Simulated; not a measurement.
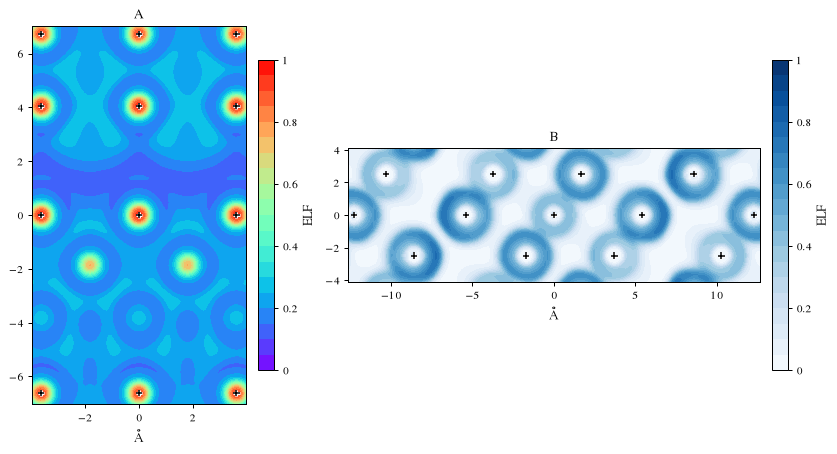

The electron localisation function of 2 systems, each on a plane through atoms (crosses mark nuclei in the plane).

Computed with DFT PBE, scalar-relativistic, plane waves, PAW.

System 1: GeSb4Te7, the (110) plane of the conventional cell. Space group P-3m1; a cell that goes back to a database of computed crystals (as listed there, or changed since), not necessarily the ambient phase.

```
Ge Sb Te
1.0
     4.32040    0.00000    0.00000
    -2.16020    3.74158    0.00000
     0.00000    0.00000   24.56976
Ge Sb Te
1 4 7
Direct
  0.00000 0.00000 0.50000
  0.66667 0.33333 0.91872
  0.33333 0.66667 0.34882
  0.33333 0.66667 0.08128
  0.66667 0.33333 0.65118
  0.33333 0.66667 0.84920
  0.66667 0.33333 0.15080
  0.00000 0.00000 0.72043
  0.66667 0.33333 0.43103
  0.33333 0.66667 0.56897
  0.00000 0.00000 0.00000
  0.00000 0.00000 0.27957
```

System 2: Cu (interface cell), the (011) plane of the calculation cell. Computed without spin polarisation.

```
Cu
1.0
     3.62975    0.00000    0.00000
     0.00000    5.73914    0.00000
     0.00000    0.00000   12.06542
Cu
20
Direct
  0.00000 0.60731 0.07080
  0.00000 0.41088 0.37631
  0.50000 0.29262 0.05468
  0.50000 0.88912 0.11096
  0.50000 0.10207 0.30881
  0.50000 0.69269 0.41646
  0.50000 0.50635 0.22780
  0.00000 0.19793 0.17846
  0.00000 0.79365 0.25946
  0.00000 0.00738 0.43258
  0.50000 0.60731 0.91646
  0.50000 0.41088 0.61096
  0.00000 0.29262 0.93258
  0.00000 0.88912 0.87631
  0.00000 0.10207 0.67846
  0.00000 0.69269 0.57080
  0.00000 0.50635 0.75946
  0.50000 0.19793 0.80881
  0.50000 0.79365 0.72780
  0.50000 0.00738 0.55468
```

### Which map belongs to which system?

Panel A is system 2, Cu: the plane holds Cu. Panel B is system 1, GeSb4Te7: the plane holds Ge, Sb and Te. Ge–Te (3.02 Å): the ELF peaks at about 0.65 in the valence shell of Te, 1.3 Å from its nucleus, and is about 0.55 at the midpoint.

Wall times: PBE single point (12 atoms), 7.9 min on 2 threads; PBE cell relaxation (20 atoms), 11 min on 4 threads. They ran on Intel Xeon at 2.5 GHz (Skylake/Cascade Lake). Launch command of the longer: `dft run input.yaml --threads 4 --pin off --max-ram 11264MiB --backend cpu --events-out ev --progress --plain --runs-dir out`. This isn't a like-for-like benchmark. The hosts were shared, so the times are rough. The program was a development build.
